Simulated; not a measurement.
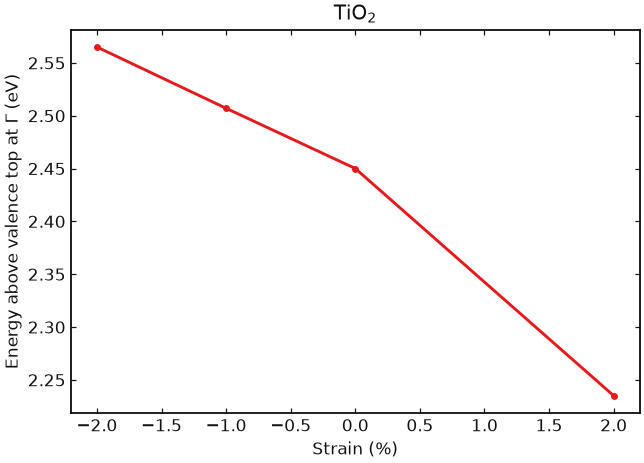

Lowest conduction level at Γ, counted from the valence-band top at Γ.

System: TiO2, space group P2_1/c (No. 14), 12 atoms in the cell; unstrained, a = 4.81 Å, b = 4.87 Å, c = 5.04 Å, α = 90.00°, β = 99.86°, γ = 90.00°. The cell is strained along x and y by the value listed, with the other lengths fixed. The atoms keep their fractional positions. Level of theory: PBE, built-in PAW, no spin polarisation, no spin-orbit coupling, 5×5×5 k mesh, 420 eV cutoff, Fermi-Dirac smearing of 0.05 eV.

Q: How does this level move from −2 % to +2 %?

A: Γ falls by 0.32 eV.

The values:
| strain | Γ (eV) | gap on the mesh (eV) |
| --- | --- | --- |
| −2 % | 2.56 | 2.38 |
| −1 % | 2.51 | 2.36 |
| 0 % | 2.45 | 2.34 |
| +2 % | 2.24 | 2.18 |

The smallest gap over all k points computed is 2.38, 2.36, 2.34 and 2.18 eV in turn; it lies up to 0.19 eV under the lowest value plotted. LDA, GGA and most meta-GGA functionals understate gaps. The usual form of TiO2 is rutile or anatase. A mesh with an odd division misses points of the zone boundary, where a smaller gap can lie.

Run times: 4 timed runs behind this (PBE single point; inputs of 12 atoms) needed 1.6 to 7.8 s of wall time each, on 4 threads of various AMD EPYC and Arm Neoverse processors. The hosts were shared with other jobs. The program was a development build.
